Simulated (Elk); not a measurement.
## MoPt$_{2}$: single-point calculation

System: MoPt$_{2}$ (Immm, 6 atoms in the cell).
Method: DFT, PBEsol, all-electron APW+lo, core hole, Dirac cores, scalar-relativistic bands, no spin polarisation (Elk 11.2.3 (patched build)).

The structure derives from an entry of the Crystallography Open Database. It belongs to a series of runs on one base structure; here: hole of 0.5 electron in 3d5/2 of atom 3 (Pt).

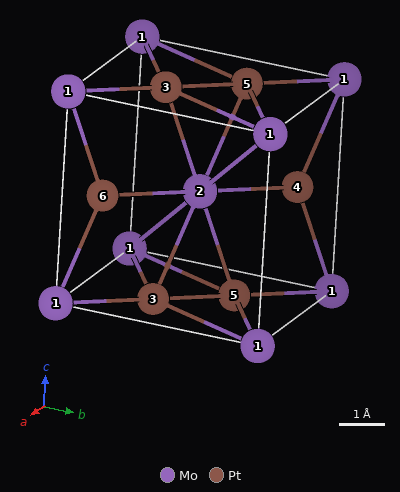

The structure (ball-and-stick view of the reduced cell, seen slightly off an axis; atoms are numbered from 1 in the order of the input). An atom can appear more than once, as a periodic image.

Summary

| quantity | value |
| --- | --- |
| outcome | converged |
| space group (tolerance 0.01 Å) | Immm (71) |
| hardware | 2 threads of AMD EPYC (Zen 3), 32 GiB of memory available, shared host |
| wall time | 20 min (CPU time 40 min) |
| peak memory | 0.71 GiB |

Notes

Spin–orbit coupling is left out, which matters for Pt.

The input (elk.in)
```
tasks
  0

xctype
  22

rgkmax
  7.0

gmaxvr
  12.0

lmaxapw
  8

lmaxo
  6

lmaxi
  3

nrmtscf
  1.5

nempty
  5

epspot
  1e-06

epsengy
  1e-05

maxscl
  120

lradstp
  4

swidth
  0.003

sppath
  './'

avec
  -2.59648369524 3.69913888895 7.78378190733
  2.59648369524 -3.69913888895 7.78378190733
  5.19296739047 7.39827777791 -15.56756381467

atoms
  3
  'Mo.in'
  2
  0.000000000000 0.000000000000 0.000000000000   0.000 0.000 0.000
  0.000000000000 0.000000000000 0.500000000000   0.000 0.000 0.000
  'Pt_h1.in'
  1
  0.647000000000 0.647000000000 0.000000000000   0.000 0.000 0.000
  'Pt.in'
  3
  0.647000000000 0.647000000000 0.500000000000   0.000 0.000 0.000
  0.353000000000 0.353000000000 0.000000000000   0.000 0.000 0.000
  0.353000000000 0.353000000000 0.500000000000   0.000 0.000 0.000

ngridk
  10 10 10
```

Command:
```bash
OMP_NUM_THREADS=2 elk
```

INFO.OUT (set-up, first and last loops)
```
┌─────────────────────────┐
│ Elk code version 11.2.3 │
└─────────────────────────┘

All units are atomic (Hartree, Bohr, etc.)

┌─────────────────────────────────────────────────┐
│ Ground-state run starting from atomic densities │
└─────────────────────────────────────────────────┘

Lattice vectors :
  -2.596483695       3.699138889       7.783781907
   2.596483695      -3.699138889       7.783781907
   5.192967390       7.398277778      -15.56756381

Reciprocal lattice vectors :
 -0.4290373820E-12  0.8492767500      0.4036074868
   1.209941221      0.1090492857E-11  0.4036074868
  0.6049706107      0.4246383750     -0.3299685274E-17

Unit cell volume      :    598.0904715
Brillouin zone volume :   0.4147369424

Muffin-tin inner radius fraction :   0.1000000000E-01

Nuclei treated as point charges

Species : 1 (Mo)
 parameters loaded from : Mo.in
 name : molybdenum
 nuclear charge    :   -42.00000000
 electronic charge :    42.00000000
 atomic mass :    174887.9214
 muffin-tin radius :    2.010000000
 number of radial points in muffin-tin :    897
 inner part over the whole radius :   0.9368847270E-02
 number on inner part of muffin-tin    :    637
 approximate nuclear radius :   0.8334154960E-04
 number of mesh points to nuclear radius :    335
 atomic positions (lattice), magnetic fields (Cartesian) :
  1 :   0.35300000  0.35300000  0.00000000    0.00000000  0.00000000  0.00000000
  2 :   0.35300000  0.35300000  0.50000000    0.00000000  0.00000000  0.00000000

Species : 2 (Pt_h1)
 parameters loaded from : Pt_h1.in
 name : platinum
 nuclear charge    :   -78.00000000
 electronic charge :    78.00000000
 atomic mass :    355605.4401
 muffin-tin radius :    2.170000000
 number of radial points in muffin-tin :   1049
 inner part over the whole radius :   0.9514731116E-02
 number on inner part of muffin-tin    :    753
 approximate nuclear radius :   0.1029052813E-03
 number of mesh points to nuclear radius :    416
 atomic positions (lattice), magnetic fields (Cartesian) :
  1 :   0.00000000  0.00000000  0.00000000    0.00000000  0.00000000  0.00000000

Species : 3 (Pt)
 parameters loaded from : Pt.in
 name : platinum
 nuclear charge    :   -78.00000000
 electronic charge :    78.00000000
 atomic mass :    355605.4401
 muffin-tin radius :    2.170000000
 number of radial points in muffin-tin :   1049
 inner part over the whole radius :   0.9514731116E-02
 number on inner part of muffin-tin    :    753
 approximate nuclear radius :   0.1029052813E-03
 number of mesh points to nuclear radius :    416
 atomic positions (lattice), magnetic fields (Cartesian) :
  1 :   0.00000000  0.00000000  0.50000000    0.00000000  0.00000000  0.00000000
  2 :   0.70600000  0.70600000  0.00000000    0.00000000  0.00000000  0.00000000
  3 :   0.70600000  0.70600000  0.50000000    0.00000000  0.00000000  0.00000000

Total number of atoms per unit cell :    6
Total muffin-tin volume :    239.2404655
 ratio of muffin-tin to unit cell volume :   0.4000071508

Spin treatment :
 spin-unpolarised

Number of Bravais lattice symmetries :    4
Number of crystal symmetries         :    2
Crystal has no inversion symmetry
Complex Hermitian eigensolver will be used

k-point grid :     10    10    10
k-point offset :    0.000000000       0.000000000       0.000000000
k-point set is reduced with full crystal symmetry group
Total number of k-points :      510

Muffin-tin radius times maximum |G+k| :    7.000000000
 using average radius
Maximum |G+k| for APW functions       :    3.307086614
Maximum (1/2)|G+k|²                   :    5.468410937
Maximum |G| for potential and density :    12.00000000
Constant for pseudocharge density :    7
 order of it for each species :   14  14  14
 order of it for pair densities of each species (exact exchange by exxq0 0: 14) :    8  10  10
Radial integration step length :    4

G-vector grid sizes :     35    35    70
Number of G-vectors :    17469

Maximum angular momentum used for
 APW functions            :    8
 outer part of muffin-tin :    6
 inner part of muffin-tin :    3

Total nuclear charge    :   -396.0000000
Total core charge       :    247.5000000
Total valence charge    :    148.5000000
Total excess charge     :    0.000000000
Total electronic charge :    396.0000000

Effective Wigner radius, rₛ :   0.7117503610

Number of empty states         :     30
Total number of valence states :    105
Total number of core states    :    248

Third-order local-orbitals added for an l without core states : T
Total number of local-orbitals :    188

Exchange-correlation functional :     22     0     0
 PBEsol, Phys. Rev. Lett. 100, 136406 (2008)
 gradient requirement :    1
 generalised gradient approximation (GGA)

Smearing type :    3
 Fermi-Dirac
Smearing width :   0.3000000000E-02
Effective electronic temperature (K) :    947.3250744

Mixing type :    3
 Broyden mixing, J. Phys. A: Math. Gen. 17, L317 (1984)

Kohn-Sham potential initialised from atomic data

┌──────────────────────────────┐
│ Self-consistent loop started │
└──────────────────────────────┘

┌─────────────────┐
│ Loop number : 1 │
└─────────────────┘

Energies :
 Fermi                       :     0.41745457718969
 sum of occupied eigenvalues :     -50098.687465432
 electron kinetic            :      92718.475397477
 core electron kinetic       :      89236.836072784
 Coulomb                     :     -172896.39631096
 Coulomb potential           :     -140695.79518979
 nuclear-nuclear             :     -8377.9071916570
 electron-nuclear            :     -188526.70406349
 Hartree                     :      24008.214944188
 Madelung                    :     -102548.49871607
 xc potential                :     -2121.3676731186
 exchange                    :     -1621.7929290966
 correlation                 :     -26.512123007540
 electron entropic           :    -0.22340576877290E-02
 total energy                :     -81826.228199646

Density of states at Fermi energy :    74.85478818
 (states/Hartree/unit cell)

Estimated indirect band gap :   0.7780682182E-04
 from k-point 160 to k-point 389
Estimated direct band gap   :   0.1002473669E-02
 at k-point 289

Charges :
 core                        :    247.5000000
 valence                     :    148.5000000
 interstitial                :    19.53350997
 muffin-tins (core leakage)
  species : 1 (Mo)
   atom 1                    :    38.38681784     (  0.3614652651E-04)
   atom 2                    :    38.40364671     (  0.3614880339E-04)
  species : 2 (Pt_h1)
   atom 1                    :    74.83579458     (  0.4029495757E-02)
  species : 3 (Pt)
   atom 1                    :    74.95583213     (  0.4482509121E-02)
   atom 2                    :    74.93047187     (  0.4481448777E-02)
   atom 3                    :    74.95392690     (  0.4483062393E-02)
 total in muffin-tins        :    376.4664900
 total calculated charge     :    395.9820885
 total charge                :    396.0000000
 error                       :   0.1791149881E-01

┌─────────────────┐
│ Loop number : 2 │
└─────────────────┘

Energies :
 Fermi                       :     0.41847284045985
 sum of occupied eigenvalues :     -50099.084822648
 electron kinetic            :      92719.299421923
 core electron kinetic       :      89237.012373338
 Coulomb                     :     -172897.64617015
 Coulomb potential           :     -140694.50534621
 nuclear-nuclear             :     -8377.9071916570
 electron-nuclear            :     -188530.55422278
 Hartree                     :      24010.815244293
 Madelung                    :     -102550.39349705
 xc potential                :     -2123.8788983651
 exchange                    :     -1621.8536457295
 correlation                 :     -26.512391869182
 electron entropic           :    -0.22385747239259E-02
 total energy                :     -81826.715024398

Density of states at Fermi energy :    75.01124111
 (states/Hartree/unit cell)

Estimated indirect band gap :   0.4790806640E-04
 from k-point 191 to k-point 77
Estimated direct band gap   :   0.1845360046E-02
 at k-point 289

Charges :
 core                        :    247.5000000
 valence                     :    148.5000000
 interstitial                :    19.49291357
 muffin-tins (core leakage)
  species : 1 (Mo)
   atom 1                    :    38.37847871     (  0.3610708353E-04)
   atom 2                    :    38.39389162     (  0.3611036589E-04)
  species : 2 (Pt_h1)
   atom 1                    :    74.85610052     (  0.4019472601E-02)
  species : 3 (Pt)
   atom 1                    :    74.96852740     (  0.4473094466E-02)
   atom 2                    :    74.94407020     (  0.4471805742E-02)
   atom 3                    :    74.96601798     (  0.4473610235E-02)
 total in muffin-tins        :    376.5070864
 total calculated charge     :    395.9821288
 total charge                :    396.0000000
 error                       :   0.1787118919E-01

RMS change in Kohn-Sham potential (target) :   0.2254718452     (  0.1000000000E-05)
Absolute change in total energy (target)   :   0.4868247527     (  0.1000000000E-04)

[... loops left out ...]

┌──────────────────┐
│ Loop number : 22 │
└──────────────────┘

Energies :
 Fermi                       :     0.56486391689519
 sum of occupied eigenvalues :     -50064.347746219
 electron kinetic            :      92763.778057475
 core electron kinetic       :      89241.496569150
 Coulomb                     :     -172935.84979381
 Coulomb potential           :     -140654.76049058
 nuclear-nuclear             :     -8377.9071916570
 electron-nuclear            :     -188649.58325830
 Hartree                     :      24091.640656151
 Madelung                    :     -102608.46954852
 xc potential                :     -2173.3653131134
 exchange                    :     -1624.0099936507
 correlation                 :     -26.517976130431
 electron entropic           :    -0.27023479967451E-02
 total energy                :     -81822.602408465

Density of states at Fermi energy :    90.99129084
 (states/Hartree/unit cell)

Estimated indirect band gap :   0.4929598212E-04
 from k-point 330 to k-point 77
Estimated direct band gap   :   0.2443259781E-02
 at k-point 376

Charges :
 core                        :    247.5000000
 valence                     :    148.5000000
 interstitial                :    17.78435762
 muffin-tins (core leakage)
  species : 1 (Mo)
   atom 1                    :    38.50564256     (  0.3411970030E-04)
   atom 2                    :    38.50480048     (  0.3411714727E-04)
  species : 2 (Pt_h1)
   atom 1                    :    75.32614893     (  0.3643919392E-02)
  species : 3 (Pt)
   atom 1                    :    75.29650374     (  0.4062785837E-02)
   atom 2                    :    75.28979241     (  0.4058090995E-02)
   atom 3                    :    75.29275426     (  0.4059722390E-02)
 total in muffin-tins        :    378.2156424
 total calculated charge     :    395.9838245
 total charge                :    396.0000000
 error                       :   0.1617545966E-01

RMS change in Kohn-Sham potential (target) :   0.3088681270E-06 (  0.1000000000E-05)
Absolute change in total energy (target)   :   0.9218318155E-05 (  0.1000000000E-04)

Convergence targets achieved

┌──────────────────┐
│ Loop number : 23 │
└──────────────────┘
```

File EVALCORE.OUT
```
Species :    1 (Mo), atom :    1
 n =  1, l =  0, k =  1 :   -727.0079978
 n =  2, l =  0, k =  1 :   -102.1054799
 n =  2, l =  1, k =  1 :   -93.89551224
 n =  2, l =  1, k =  2 :   -89.98333652
 n =  3, l =  0, k =  1 :   -16.82366580
 n =  3, l =  1, k =  1 :   -13.70058338
 n =  3, l =  1, k =  2 :   -13.05607085
 n =  3, l =  2, k =  2 :   -7.531234188
 n =  3, l =  2, k =  3 :   -7.409129362

Species :    1 (Mo), atom :    2
 n =  1, l =  0, k =  1 :   -727.0070154
 n =  2, l =  0, k =  1 :   -102.1045522
 n =  2, l =  1, k =  1 :   -93.89457944
 n =  2, l =  1, k =  2 :   -89.98240490
 n =  3, l =  0, k =  1 :   -16.82272515
 n =  3, l =  1, k =  1 :   -13.69964296
 n =  3, l =  1, k =  2 :   -13.05513017
 n =  3, l =  2, k =  2 :   -7.530297882
 n =  3, l =  2, k =  3 :   -7.408192915

Species :    2 (Pt_h1), atom :    1
 n =  1, l =  0, k =  1 :   -2877.936291
 n =  2, l =  0, k =  1 :   -505.9350894
 n =  2, l =  1, k =  1 :   -484.9481094
 n =  2, l =  1, k =  2 :   -421.4182908
 n =  3, l =  0, k =  1 :   -118.9456537
 n =  3, l =  1, k =  1 :   -109.5741927
 n =  3, l =  1, k =  2 :   -95.53771067
 n =  3, l =  2, k =  2 :   -80.00815419
 n =  3, l =  2, k =  3 :   -76.97508243
 n =  4, l =  0, k =  1 :   -25.18979645
 n =  4, l =  1, k =  1 :   -21.19734917
 n =  4, l =  1, k =  2 :   -17.83172756
 n =  4, l =  2, k =  2 :   -11.29529315
 n =  4, l =  2, k =  3 :   -10.66535651
 n =  5, l =  0, k =  1 :   -3.171842068

Species :    3 (Pt), atom :    1
 n =  1, l =  0, k =  1 :   -2876.383624
 n =  2, l =  0, k =  1 :   -504.4038088
 n =  2, l =  1, k =  1 :   -483.3934152
 n =  2, l =  1, k =  2 :   -419.8788267
 n =  3, l =  0, k =  1 :   -117.9718138
 n =  3, l =  1, k =  1 :   -108.5506736
 n =  3, l =  1, k =  2 :   -94.58890053
 n =  3, l =  2, k =  2 :   -78.91483949
 n =  3, l =  2, k =  3 :   -75.90498304
 n =  4, l =  0, k =  1 :   -24.82717915
 n =  4, l =  1, k =  1 :   -20.83315275
 n =  4, l =  1, k =  2 :   -17.50438007
 n =  4, l =  2, k =  2 :   -10.96686181
 n =  4, l =  2, k =  3 :   -10.34784647
 n =  5, l =  0, k =  1 :   -3.079011332

Species :    3 (Pt), atom :    2
 n =  1, l =  0, k =  1 :   -2876.387316
 n =  2, l =  0, k =  1 :   -504.4075723
 n =  2, l =  1, k =  1 :   -483.3971728
 n =  2, l =  1, k =  2 :   -419.8825891
 n =  3, l =  0, k =  1 :   -117.9755327
 n =  3, l =  1, k =  1 :   -108.5543946
 n =  3, l =  1, k =  2 :   -94.59261801
 n =  3, l =  2, k =  2 :   -78.91857024
 n =  3, l =  2, k =  3 :   -75.90871205
 n =  4, l =  0, k =  1 :   -24.83086718
 n =  4, l =  1, k =  1 :   -20.83684078
 n =  4, l =  1, k =  2 :   -17.50806512
 n =  4, l =  2, k =  2 :   -10.97054763
 n =  4, l =  2, k =  3 :   -10.35153119
 n =  5, l =  0, k =  1 :   -3.082531643

Species :    3 (Pt), atom :    3
 n =  1, l =  0, k =  1 :   -2876.384874
 n =  2, l =  0, k =  1 :   -504.4051189
 n =  2, l =  1, k =  1 :   -483.3947203
 n =  2, l =  1, k =  2 :   -419.8801360
 n =  3, l =  0, k =  1 :   -117.9730908
 n =  3, l =  1, k =  1 :   -108.5519521
 n =  3, l =  1, k =  2 :   -94.59017649
 n =  3, l =  2, k =  2 :   -78.91612565
 n =  3, l =  2, k =  3 :   -75.90626790
 n =  4, l =  0, k =  1 :   -24.82843432
 n =  4, l =  1, k =  1 :   -20.83440800
 n =  4, l =  1, k =  2 :   -17.50563345
 n =  4, l =  2, k =  2 :   -10.96811611
 n =  4, l =  2, k =  3 :   -10.34910009
 n =  5, l =  0, k =  1 :   -3.080149932
```

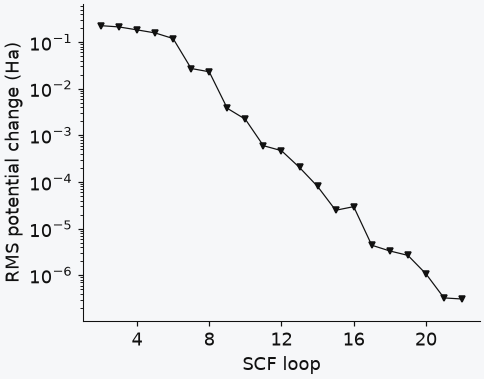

Convergence of the self-consistent field: RMS potential change against the SCF loop. The residual falls almost steadily, with no more than small rises.
